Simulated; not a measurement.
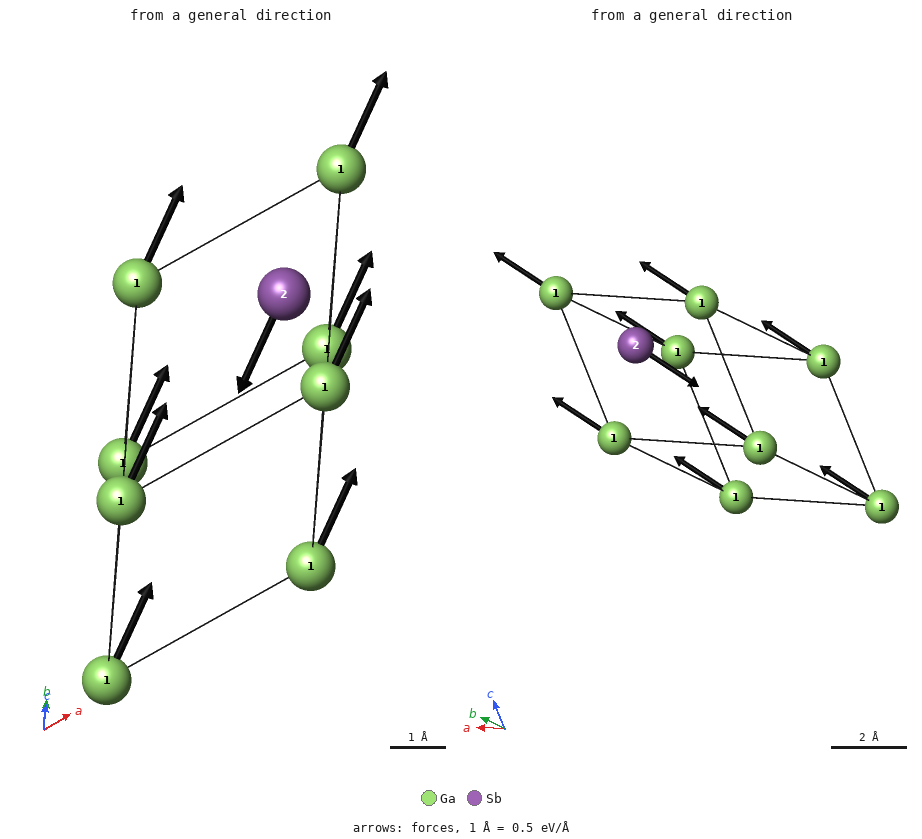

Drawn in the spheres-only manner and seen from two general directions. The outline marks the cell (the run's own, in a reduced setting). The arrows are the computed forces on the atoms.

System: GaSb. Calculation details: DFT PBE, scalar-relativistic, plane waves, PAW; plane waves up to 420 eV, k-points about 0.18 Å⁻¹ apart, Gaussian smearing of 0.1 eV, no spin polarisation.

Do the forces show a relaxed structure?

No. The atoms still feel forces of up to about 0.8 eV/Å, far above a usual threshold of 0.01 to 0.03 eV/Å.

Which atom carries the strongest force?

Ga1 and Sb2, about 0.8 eV/Å.

The initial geometry was a structure as deposited in the Crystallography Open Database. The cell was then strained or its atoms displaced on purpose. The program was used for an electronic-structure calculation on it.

Timing: the PBE single point behind this (2 atoms in its input) took 36 s (wall time) on one thread (processor not recorded). The program was a development build.
